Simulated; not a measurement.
Geometry relaxation of Al$_{6}$N (part 1 of 2)

Al$_{6}$N (slab, 14 atoms in the cell), computed with DFT PBE, scalar-relativistic, plane waves, PAW, PAW set soft_1, no spin polarisation.

The structure derives from an entry of the Crystallography Open Database. The input holds or restrains some coordinates. Figures and captions count atoms from 1; the log counts them from 0 in places.

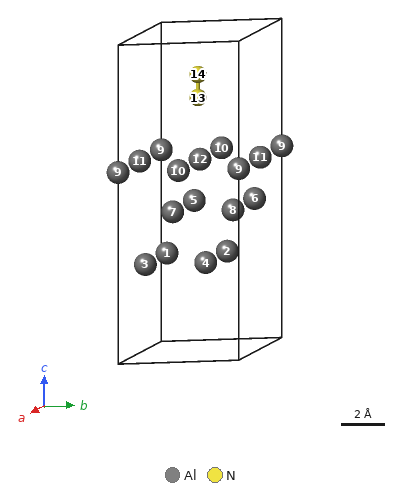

**Figure 1.** The input geometry (ball-and-stick view of the cell of the calculation, with the vacuum cut short, seen slightly off an axis; atoms are numbered from 1 in the order of the input). An atom can appear more than once, as a periodic image.

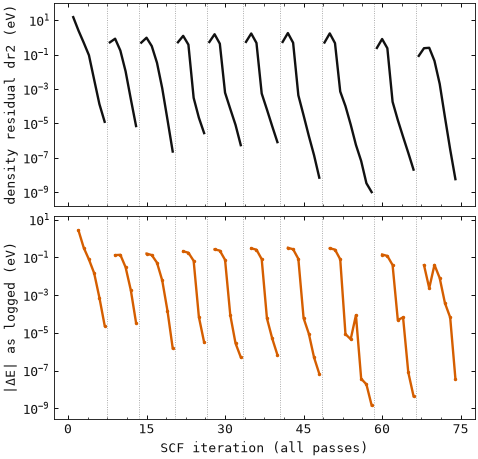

**Figure 2.** Convergence of the self-consistent field: density residual dr2 and size of the energy change against the SCF iteration. The dotted lines part the SCF passes of the relaxation: geometry steps, rejected trials and re-solves on a re-selected basis. The 10 passes take 6 to 10 iterations each, 74 in all.

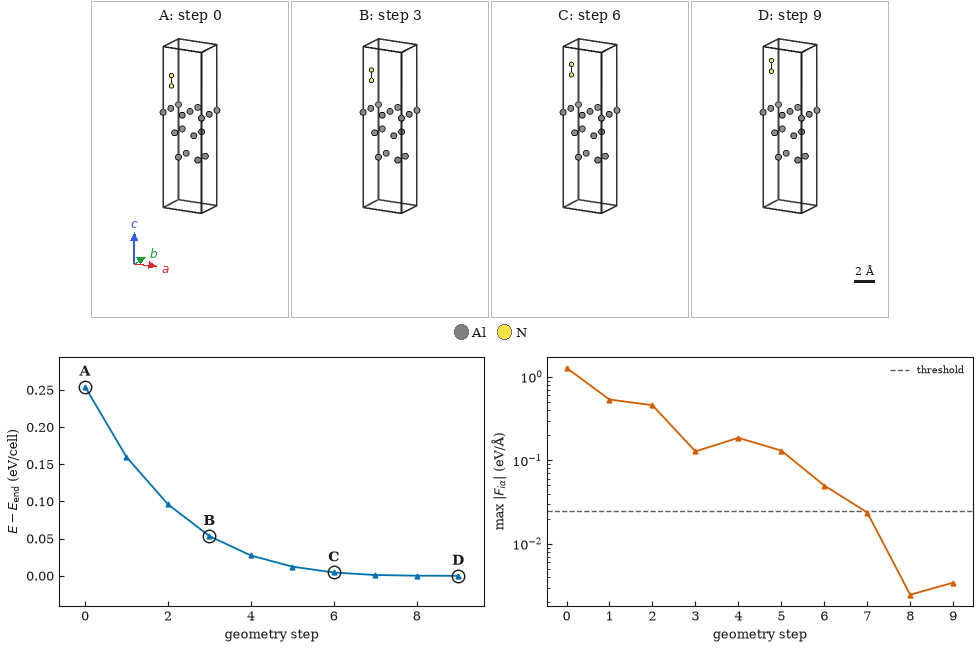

**Figure 3.** Frames of the restrained relaxation (ball-and-stick view of the cell of the calculation, with the vacuum cut short, seen slightly off an axis) above the curves, on which the letters mark them (the first geometry is step 0 here and step 1 in the log).

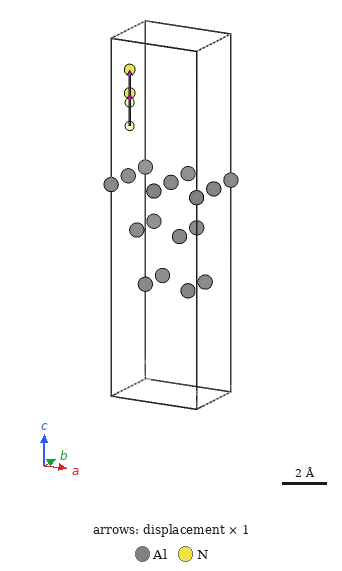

**Figure 4.** Start (faint) and end (solid) with the displacements as pink arrows, at true length (ball-and-stick view of the cell of the calculation, with the vacuum cut short, seen slightly off an axis). The largest moves, 1.54 Å, are those of N13 and N14. Al stays in place. The lattice vectors keep their values. After 9 geometry steps the energy has fallen by 0.254 eV per cell of the calculation. The largest force component goes from 1.3 to 0.0034 eV/Å. (Atoms are counted from 1 in the order of the input.)

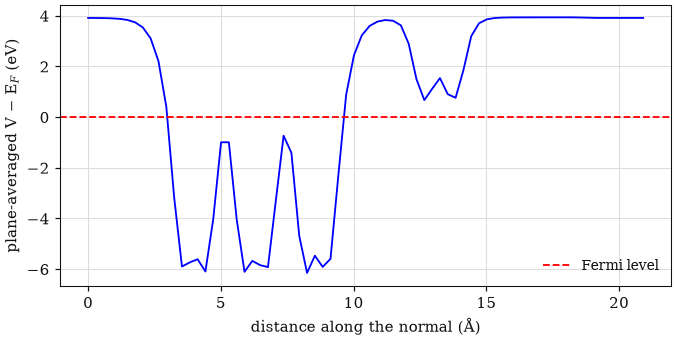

**Figure 5.** Plane average of the electrostatic potential energy of an electron across the cell, from the Fermi level. The vacuum level lies 3.94 eV above the Fermi level on the upper side and 3.92 eV on the lower.

These pictures come from the run below.

## Input
```yaml
crystal:
  lattice:
    - [5.7135165839, 0.0, 0.0]
    - [-2.8567582919, 4.9480505066, 0.0]
    - [0.0, 0.0, 21.2013781942]
  atoms:
    - { symbol: Al, position: [0.3333333333, 0.1666666667, 0.1886669802] }
    - { symbol: Al, position: [0.3333333333, 0.6666666667, 0.1886669802] }
    - { symbol: Al, position: [0.8333333333, 0.1666666667, 0.1886669802] }
    - { symbol: Al, position: [0.8333333333, 0.6666666667, 0.1886669802] }
    - { symbol: Al, position: [0.1666666667, 0.3333333333, 0.2971844467] }
    - { symbol: Al, position: [0.1666666667, 0.8333333333, 0.2971844467] }
    - { symbol: Al, position: [0.6666666667, 0.3333333333, 0.2971844467] }
    - { symbol: Al, position: [0.6666666667, 0.8333333333, 0.2971844467] }
    - { symbol: Al, position: [0.0, 0.0, 0.4056990124] }
    - { symbol: Al, position: [0.0, 0.5, 0.4056990124] }
    - { symbol: Al, position: [0.5, 0.0, 0.4056990124] }
    - { symbol: Al, position: [0.5, 0.5, 0.4056990124] }
    - { symbol: "N", position: [0.0833333333, 0.3333333333, 0.5245592099] }
    - { symbol: "N", position: [0.0833333333, 0.3333333333, 0.5764426294] }
basis:
  ecutwfc: 420
kpoints:
  mp_grid: { grid: [6, 6, 1] }
hamiltonian:
  xc: pbe
  pseudopotentials: { kind: paw, paw: { folder: soft_1 } }
scf:
  occupations: { method: gaussian, width: 0.1 }
output:
  forces: true
  eigenvalues: true
relax:
  adjacent_minimum: "off"
  f_tol: 0.025
  max_steps: 16
  constraints:
    - { sites: [0, 1, 2, 3, 4, 5, 6, 7, 8, 9, 10, 11] }
    - { sites: [12, 13], fix: xy }
efield:
  axis: 3
  dipole_correction: true
  ramp_width: 0.04
```

Launched with:
```bash
dft run input.yaml --threads 1 --pin off --max-ram 3072MiB --backend cpu --events-out ev --progress --plain --runs-dir out
```

## The program's output
```
Engine: dft, x86_64-unknown-linux-gnu
Pseudopotentials: kind: paw
Pseudopotential: Al, paw, valence charge 3, recommended cutoff 420 eV (normal), [file]
Pseudopotential: N, paw, valence charge 5, recommended cutoff 420 eV (normal), [file]
Functional definition: PBE
  parameter kappa = 0.804
  parameter beta = 0.06672455060314922
  exchange = pbe_x(kappa = kappa, mu = beta*pi^2/3)
  correlation = pbe_c(beta = beta)
Crystal: 14 atoms, lattice volume = 599.379 Å³
Basis set: ecut = 420 eV, 11807 PW (Γ), exchange–correlation on 80×80×288 points (8 copies of the dense FFT grid, shifted against one another)
Bands: 37, of which v1, the nominal top of the filled ones, is band 23 counted from 1 (22 counted from 0)
Symmetry: 1 space group operations
Space group: P1 (ITA 1), of the structure as read, at distance tolerance 8.4e-5 Å
k-points: 20 of 36 (time reversal used)
Non-local potential: Al, projectors of the file, l = 0: 2, l = 1: 2, l = 2: 1
Non-local potential: N, projectors of the file, l = 0: 2, l = 1: 2, l = 2: 1
PAW form: soft (Blöchl's): semilocal exchange-correlation on the pseudo side does not see the compensation charge
PAW one-centre angular grid: Al, 110 points (default); XC on 64 Gauss nodes
PAW one-centre angular grid: N, 110 points (default); XC on 64 Gauss nodes
Initial density: superposition of atomic densities (neutral atoms: chi_scale 0, normalization atom)
Initial wavefunctions: pseudopotential atomic-orbital guess
Functional: x = pbe(κ = 0.804, μ = 0.2195149727645171), c = pbe(β = 0.06672455060314922)
SCF iter   1: F=—  HF=-7218.091517 eV  |F-HF|=—  |Δ(HF+E_count)|=         —  Δρ=3.03e-2  dr2=1.51e1  ethr=3.10e-3  p=0.000 e·Å  D=2.23e-7 V/Å  ΔV_dip=-0.00 eV  dr2_dipole=1.23e-2  V_vac-E_F(+/−)=6.44/6.44 eV  ⟨swp⟩=7.7  Hψ=4644  notcnv=0  defer=4
efield: sawtooth ramp at fractional position 0.8626 (placed from the atoms, in the widest stretch of the axis that holds none; the zero of the levels goes with the place), width 0.0400; the density the first Hamiltonian is built on has a dipole p = 0.000 e·Å; the dipole correction subtracts the counter field D = 2.23e-7 V/Å, which shifts the + side's vacuum level by -0.00 eV against the − side's; the planar-averaged density in the ramp window peaks in size at 6.9e-6 e/Å³
preconditioner: auto → LDOS  [metal: Δε(μ)=0.083 eV  Ē_g=7.044 eV  σ=0.100 eV  W_gap=0.42  n_scr=66 (ndim 8)  ℏωp=10.1 eV  f_vac=0.470  D(μ)=6.40/eV (n_scr^D=26)  β→1.0]
SCF iter   2: F=—  HF=-7215.415165 eV  |F-HF|=—  |Δ(HF+E_count)|=    2.68e0  Δρ=1.55e-2  dr2=2.51e0  ethr=3.10e-3  p=0.067 e·Å  D=2.02e-2 V/Å  ΔV_dip=-0.43 eV  dr2_dipole=7.22e-4  V_vac-E_F(+/−)=3.17/3.60 eV  ⟨swp⟩=4.7  Hψ=2186  notcnv=0  defer=107
SCF iter   3: F=—  HF=-7215.089654 eV  |F-HF|=—  |Δ(HF+E_count)|=   3.26e-1  Δρ=7.47e-3  dr2=4.98e-1  ethr=3.10e-3  p=-0.057 e·Å  D=-1.73e-2 V/Å  ΔV_dip=0.37 eV  dr2_dipole=1.67e-2  V_vac-E_F(+/−)=4.62/4.25 eV  ⟨swp⟩=3.5  Hψ=1507  notcnv=0  defer=108
SCF iter   4: F=—  HF=-7215.012696 eV  |F-HF|=—  |Δ(HF+E_count)|=   7.70e-2  Δρ=3.07e-3  dr2=9.18e-2  ethr=1.08e-3  p=-0.029 e·Å  D=-8.61e-3 V/Å  ΔV_dip=0.18 eV  dr2_dipole=6.77e-4  V_vac-E_F(+/−)=4.29/4.11 eV  ⟨swp⟩=2.4  Hψ=1436  notcnv=0  defer=106
SCF iter   5: F=—  HF=-7214.998310 eV  |F-HF|=—  |Δ(HF+E_count)|=   1.44e-2  Δρ=4.45e-4  dr2=3.43e-3  ethr=2.00e-4  p=-0.028 e·Å  D=-8.42e-3 V/Å  ΔV_dip=0.18 eV  dr2_dipole=3.16e-4  V_vac-E_F(+/−)=4.19/4.01 eV  ⟨swp⟩=2.0  Hψ=1101  notcnv=0  defer=106
SCF iter   6: F=—  HF=-7214.999033 eV  |F-HF|=—  |Δ(HF+E_count)|=   7.24e-4  Δρ=1.11e-4  dr2=1.32e-4  ethr=7.45e-6  p=-0.023 e·Å  D=-6.89e-3 V/Å  ΔV_dip=0.15 eV  dr2_dipole=1.42e-6  V_vac-E_F(+/−)=4.13/3.98 eV  ⟨swp⟩=2.5  Hψ=1146  notcnv=0  defer=106
SCF iter   7: F=-7214.999053 eV  HF=-7214.999058 eV  |F-HF|=4.53e-6  |Δ(HF+E_count)|=   2.43e-5  Δρ=2.73e-5  dr2=1.24e-5  ethr=3.40e-8  p=-0.022 e·Å  D=-6.77e-3 V/Å  ΔV_dip=0.14 eV  dr2_dipole=8.88e-8  V_vac-E_F(+/−)=4.12/3.98 eV  ⟨swp⟩=30.3  Hψ=6645  notcnv=0
SCF 1 converged in 7 iterations: F = -7214.999053 eV  dr2 = 1.24e-5
  greatest PAW one-centre occupation: 0.858 electrons in one spin orbital (limit 2), on the N atom at site 13 (counted from 0), in its partial waves of l = 0
relax step   1: F+E_penalty+E_count = -7214.99905317 eV  Δ(F+E_penalty+E_count) = +0.000e0 eV  max|allowed force component| = 1.282e0 eV/Å  Δτ_max = 0.0000 Å  (7 SCF iters, dr2 threshold 1.56e-5 eV, accepted)
Initial density: handed on by an earlier stage of this run
Initial wavefunctions: those handed on with the density
iter 1 solved again at ethr=1.10e-3 eV; its pass at ethr=3.10e-3 eV (dr2=5.08e-1 eV) is discarded
SCF iter   1: F=—  HF=-7215.130907 eV  |F-HF|=—  |Δ(HF+E_count)|=         —  Δρ=1.95e-2  dr2=5.16e-1  ethr=1.10e-3  p=-0.022 e·Å  D=-6.77e-3 V/Å  ΔV_dip=0.14 eV  dr2_dipole=2.74e-4  V_vac-E_F(+/−)=4.12/3.97 eV  ⟨swp⟩=1.1  Hψ=3314  notcnv=0  defer=60
efield: sawtooth ramp at fractional position 0.8626 (handed on by an earlier solve), width 0.0400; the density the first Hamiltonian is built on has a dipole p = -0.022 e·Å; the dipole correction subtracts the counter field D = -6.77e-3 V/Å, which shifts the + side's vacuum level by +0.14 eV against the − side's; the planar-averaged density in the ramp window peaks in size at 2.3e-6 e/Å³
preconditioner: auto → LDOS  [metal: Δε(μ)=0.018 eV  Ē_g=6.785 eV  σ=0.100 eV  W_gap=0.10  n_scr=66 (ndim 8)  ℏωp=10.1 eV  f_vac=0.495  D(μ)=7.13/eV (n_scr^D=38)  β→1.0]
SCF iter   2: F=—  HF=-7215.261539 eV  |F-HF|=—  |Δ(HF+E_count)|=   1.31e-1  Δρ=1.16e-2  dr2=8.40e-1  ethr=1.10e-3  p=-0.060 e·Å  D=-1.81e-2 V/Å  ΔV_dip=0.38 eV  dr2_dipole=6.04e-3  V_vac-E_F(+/−)=4.36/3.97 eV  ⟨swp⟩=3.3  Hψ=1487  notcnv=0  defer=62
SCF iter   3: F=—  HF=-7215.125421 eV  |F-HF|=—  |Δ(HF+E_count)|=   1.36e-1  Δρ=5.32e-3  dr2=1.72e-1  ethr=1.10e-3  p=-0.011 e·Å  D=-3.34e-3 V/Å  ΔV_dip=0.07 eV  dr2_dipole=1.70e-3  V_vac-E_F(+/−)=4.04/3.97 eV  ⟨swp⟩=2.3  Hψ=1541  notcnv=0  defer=78
SCF iter   4: F=—  HF=-7215.095435 eV  |F-HF|=—  |Δ(HF+E_count)|=   3.00e-2  Δρ=1.37e-3  dr2=1.07e-2  ethr=3.73e-4  p=-0.017 e·Å  D=-5.28e-3 V/Å  ΔV_dip=0.11 eV  dr2_dipole=2.23e-4  V_vac-E_F(+/−)=4.08/3.96 eV  ⟨swp⟩=2.0  Hψ=1209  notcnv=0  defer=81
SCF iter   5: F=—  HF=-7215.093626 eV  |F-HF|=—  |Δ(HF+E_count)|=   1.81e-3  Δρ=2.09e-4  dr2=2.59e-4  ethr=2.33e-5  p=-0.020 e·Å  D=-5.93e-3 V/Å  ΔV_dip=0.13 eV  dr2_dipole=2.19e-5  V_vac-E_F(+/−)=4.09/3.96 eV  ⟨swp⟩=2.0  Hψ=917  notcnv=0  defer=82
SCF iter   6: F=-7215.093584 eV  HF=-7215.093592 eV  |F-HF|=7.69e-6  |Δ(HF+E_count)|=   3.40e-5  Δρ=2.35e-5  dr2=7.01e-6  ethr=2.17e-7  p=-0.019 e·Å  D=-5.86e-3 V/Å  ΔV_dip=0.12 eV  dr2_dipole=2.22e-6  V_vac-E_F(+/−)=4.09/3.96 eV  ⟨swp⟩=18.5  Hψ=4810  notcnv=0
SCF 2 converged in 6 iterations: F = -7215.093584 eV  dr2 = 7.01e-6
[... from here on the iterations of each SCF are left out, up to the last one ...]
relax step   2: F+E_penalty+E_count = -7215.09358419 eV  Δ(F+E_penalty+E_count) = -9.453e-2 eV  max|allowed force component| = 5.344e-1 eV/Å  Δτ_max = 0.1964 Å  (6 SCF iters, dr2 threshold 1.00e-4 eV, accepted)
efield: sawtooth ramp at fractional position 0.8626 (handed on by an earlier solve), width 0.0400; the density the first Hamiltonian is built on has a dipole p = -0.019 e·Å; the dipole correction subtracts the counter field D = -5.86e-3 V/Å, which shifts the + side's vacuum level by +0.12 eV against the − side's; the planar-averaged density in the ramp window peaks in size at 2.6e-6 e/Å³
preconditioner: auto → LDOS  [metal: Δε(μ)=0.039 eV  Ē_g=6.783 eV  σ=0.100 eV  W_gap=0.21  n_scr=66 (ndim 8)  ℏωp=10.1 eV  f_vac=0.491  D(μ)=6.78/eV (n_scr^D=38)  β→1.0]
SCF 3 converged in 7 iterations: F = -7215.157182 eV  dr2 = 2.31e-7
relax step   3: F+E_penalty+E_count = -7215.15718172 eV  Δ(F+E_penalty+E_count) = -6.360e-2 eV  max|allowed force component| = 4.579e-1 eV/Å  Δτ_max = 0.1912 Å  (7 SCF iters, dr2 threshold 1.79e-5 eV, accepted)
efield: sawtooth ramp at fractional position 0.8626 (handed on by an earlier solve), width 0.0400; the density the first Hamiltonian is built on has a dipole p = -0.014 e·Å; the dipole correction subtracts the counter field D = -4.18e-3 V/Å, which shifts the + side's vacuum level by +0.09 eV against the − side's; the planar-averaged density in the ramp window peaks in size at 2.8e-6 e/Å³
preconditioner: auto → LDOS  [metal: Δε(μ)=0.052 eV  Ē_g=6.785 eV  σ=0.100 eV  W_gap=0.28  n_scr=66 (ndim 8)  ℏωp=10.1 eV  f_vac=0.488  D(μ)=6.55/eV (n_scr^D=38)  β→1.0]
SCF 4 converged in 6 iterations: F = -7215.199925 eV  dr2 = 2.73e-6
relax step   4: F+E_penalty+E_count = -7215.19992533 eV  Δ(F+E_penalty+E_count) = -4.274e-2 eV  max|allowed force component| = 1.281e-1 eV/Å  Δτ_max = 0.1949 Å  (6 SCF iters, dr2 threshold 3.65e-5 eV, accepted)
efield: sawtooth ramp at fractional position 0.8626 (handed on by an earlier solve), width 0.0400; the density the first Hamiltonian is built on has a dipole p = -0.009 e·Å; the dipole correction subtracts the counter field D = -2.78e-3 V/Å, which shifts the + side's vacuum level by +0.06 eV against the − side's; the planar-averaged density in the ramp window peaks in size at 2.1e-6 e/Å³
preconditioner: auto → LDOS  [metal: Δε(μ)=0.059 eV  Ē_g=6.783 eV  σ=0.100 eV  W_gap=0.32  n_scr=66 (ndim 8)  ℏωp=10.1 eV  f_vac=0.485  D(μ)=6.41/eV (n_scr^D=26)  β→1.0]
SCF 5 converged in 7 iterations: F = -7215.226016 eV  dr2 = 5.43e-7
relax step   5: F+E_penalty+E_count = -7215.22601605 eV  Δ(F+E_penalty+E_count) = -2.609e-2 eV  max|allowed force component| = 1.861e-1 eV/Å  Δτ_max = 0.1947 Å  (7 SCF iters, dr2 threshold 1.28e-6 eV, accepted)
efield: sawtooth ramp at fractional position 0.8626 (handed on by an earlier solve), width 0.0400; the density the first Hamiltonian is built on has a dipole p = -0.007 e·Å; the dipole correction subtracts the counter field D = -2.10e-3 V/Å, which shifts the + side's vacuum level by +0.04 eV against the − side's; the planar-averaged density in the ramp window peaks in size at 2.7e-6 e/Å³
preconditioner: auto → LDOS  [metal: Δε(μ)=0.063 eV  Ē_g=6.779 eV  σ=0.100 eV  W_gap=0.34  n_scr=66 (ndim 8)  ℏωp=10.1 eV  f_vac=0.482  D(μ)=6.33/eV (n_scr^D=26)  β→1.0]
SCF 6 converged in 7 iterations: F = -7215.241049 eV  dr2 = 8.14e-7
relax step   6: F+E_penalty+E_count = -7215.24104934 eV  Δ(F+E_penalty+E_count) = -1.503e-2 eV  max|allowed force component| = 1.308e-1 eV/Å  Δτ_max = 0.1948 Å  (7 SCF iters, dr2 threshold 2.71e-6 eV, accepted)
efield: sawtooth ramp at fractional position 0.8626 (handed on by an earlier solve), width 0.0400; the density the first Hamiltonian is built on has a dipole p = -0.006 e·Å; the dipole correction subtracts the counter field D = -1.67e-3 V/Å, which shifts the + side's vacuum level by +0.04 eV against the − side's; the planar-averaged density in the ramp window peaks in size at 2.6e-6 e/Å³
preconditioner: auto → LDOS  [metal: Δε(μ)=0.065 eV  Ē_g=6.776 eV  σ=0.100 eV  W_gap=0.35  n_scr=66 (ndim 8)  ℏωp=10.1 eV  f_vac=0.480  D(μ)=6.28/eV (n_scr^D=26)  β→1.0]
SCF 7 converged in 8 iterations: F = -7215.248886 eV  dr2 = 6.98e-9
relax step   7: F+E_penalty+E_count = -7215.24888573 eV  Δ(F+E_penalty+E_count) = -7.836e-3 eV  max|allowed force component| = 4.996e-2 eV/Å  Δτ_max = 0.1938 Å  (8 SCF iters, dr2 threshold 8.46e-6 eV, accepted)
efield: sawtooth ramp at fractional position 0.8626 (handed on by an earlier solve), width 0.0400; the density the first Hamiltonian is built on has a dipole p = -0.005 e·Å; the dipole correction subtracts the counter field D = -1.41e-3 V/Å, which shifts the + side's vacuum level by +0.03 eV against the − side's; the planar-averaged density in the ramp window peaks in size at 2.1e-6 e/Å³
preconditioner: auto → LDOS  [metal: Δε(μ)=0.067 eV  Ē_g=6.773 eV  σ=0.100 eV  W_gap=0.35  n_scr=66 (ndim 8)  ℏωp=10.1 eV  f_vac=0.478  D(μ)=6.26/eV (n_scr^D=26)  β→1.0]
SCF 8 converged in 10 iterations: F = -7215.252298 eV  dr2 = 1.01e-9
```

The PBE relaxation behind this (14 atoms in its input) needed 3.1 min of wall time on one thread of Intel Xeon 6975P-C (Granite Rapids), with a peak memory of 0.87 GiB. The host was shared, so the time is rough. The program was a development build.
